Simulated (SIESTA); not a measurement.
## Energy of Ta along an even scaling of the cell

System: Ta (Im-3m, 1 atom in the cell).
Method: Kohn-Sham DFT of a periodic cell, PBEsol, PseudoDojo 0.4 standard, converted to PSML, no spin polarisation (SIESTA 5.4.2).

The 7 runs differ only in the geometry, by an even scaling of the cell at fixed fractional positions. The structure derives from an entry of the Crystallography Open Database.

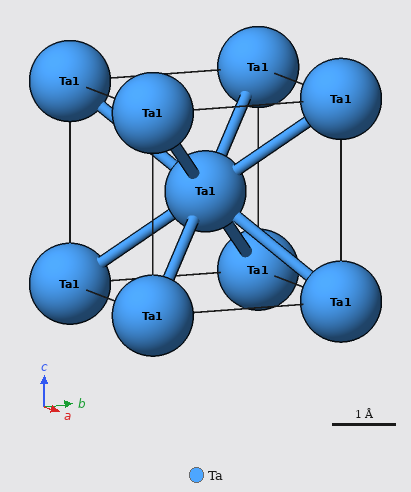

Figure 1. The structure of run 4 (ball-and-stick view of the cell 2 times as large as that of the calculation, set on its symmetry axes, seen slightly off an axis; atoms are numbered from 1 in the order of the input). An atom can appear more than once, as a periodic image.

### Input of run 4
```
SystemName                      Ta
SystemLabel                     Ta
NumberOfSpecies                 1
NumberOfAtoms                   1
%block ChemicalSpeciesLabel
  1  73 Ta
%endblock ChemicalSpeciesLabel

LatticeConstant                 1.0 Ang
%block LatticeVectors
    -1.6512800000     1.6512800000     1.6512800000
     1.6512800000    -1.6512800000     1.6512800000
     1.6512800000     1.6512800000    -1.6512800000
%endblock LatticeVectors
AtomicCoordinatesFormat         Fractional
%block AtomicCoordinatesAndAtomicSpecies
     0.0000000000     0.0000000000     0.0000000000  1  Ta
%endblock AtomicCoordinatesAndAtomicSpecies

%block kgrid.MonkhorstPack
   11   0   0  0.0
    0  11   0  0.0
    0   0  11  0.0
%endblock kgrid.MonkhorstPack
XC.Functional                   GGA
XC.Authors                      PBEsol
PAO.BasisSize                   DZP
PAO.EnergyShift                 0.003 Ry
Mesh.Cutoff                     800 Ry
OccupationFunction              FD
ElectronicTemperature           0.05 eV
MaxSCFIterations                120
SCF.MustConverge                false
SCF.Mixer.Method                Pulay
SCF.Mixer.Weight                0.25
SCF.Mixer.History               8
SCF.DM.Tolerance                5.0e-05
SCF.H.Tolerance                 1.0e-03 eV
WriteForces                     true
Charge.Mulliken                 end
%block PAO.Basis
  Ta 5
  n=5 0 2
    3.138 0.000
  n=6 0 2
    7.687 0.000
  n=5 1 2
    3.782 0.000
  n=6 1 1
    7.687
  n=5 2 2
    7.138 0.000
%endblock PAO.Basis
```

Command:
```bash
siesta < Ta.fdf > Ta.out 2>&1
```

Run 2 differs from it as follows:
```diff
-    -1.6512800000     1.6512800000     1.6512800000
-     1.6512800000    -1.6512800000     1.6512800000
-     1.6512800000     1.6512800000    -1.6512800000
+    -1.6289626696     1.6289626696     1.6289626696
+     1.6289626696    -1.6289626696     1.6289626696
+     1.6289626696     1.6289626696    -1.6289626696
```

### Results, with one run withheld

```csv
run,volume per atom (Å³),"free energy per atom, from the lowest run given (meV)",pressure (GPa)
1,16.930,24.22,10.75
2,17.290,?,?
3,17.650,0.00,0.45
4,18.010,3.92,−3.87
5,18.371,17.00,−7.70
6,18.731,38.51,−11.27
7,19.091,67.29,−14.25
```

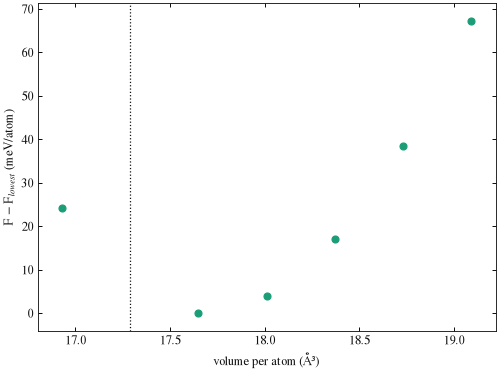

Figure 2. Free energy per atom of the runs given; the dotted line marks run 2.

What should run 2 give?

A cubic polynomial in V^(−2/3) (the Birch–Murnaghan form), fitted to the 6 runs given, misses them by at most 0.06 meV per atom. With x = V^(−2/3) − 0.14502 Å⁻², it reads F = 6.5761 − 5788.7 x + 1.2605e+06 x² + 1.4131e+06 x³ (meV per atom). At run 2 it gives 6.38 meV per atom, and the run itself gives 6.27. The slope of the fit gives a pressure −dF/dV of 5.30 GPa there, and the run prints 5.31 GPa. The fit has its minimum at 17.687 Å³ per atom, where V d²F/dV² gives 222 GPa: the bulk modulus at this level, since symmetry fixes the shape and the positions.

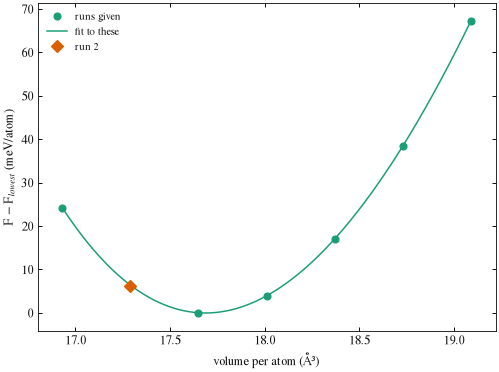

Figure 3. The fit and the withheld run.

### Some lines of the output (run 2)
```
[...]
outcell: Cell volume (Ang**3)        :     17.2899
stepf: Fermi-Dirac step function
siesta: Etot    =     -1770.349420
siesta: FreeEng =     -1770.357824
        iscf     Eharris(eV)        E_KS(eV)     FreeEng(eV)     dDmax    Ef(eV) dHmax(eV)
siesta: E_KS(eV) =            -1770.6720
siesta: E_KS - E_eggbox =     -1770.6720
siesta: Etot    =     -1770.672002
siesta: FreeEng =     -1770.678801
siesta:         Fermi =      -5.130693
siesta: Cell volume =         17.289936 Ang**3
    Orbital volume contribution        =           1.260308 eV
```

Notes: Points of doubt noted for this run: mulliken charges mean little with such far-reaching orbitals. Spin–orbit coupling is left out, which matters for Ta. With a small basis of atomic orbitals these values can differ much from converged plane-wave results.

Cost: 7 timed runs behind this (PBEsol single point) needed 29 to 41 s of wall time each (median 30 s), on one thread of Arm Neoverse V1. Launch command of the longest: `siesta Ta.fdf > Ta.out 2>&1`. The hosts were shared, so the times are rough.
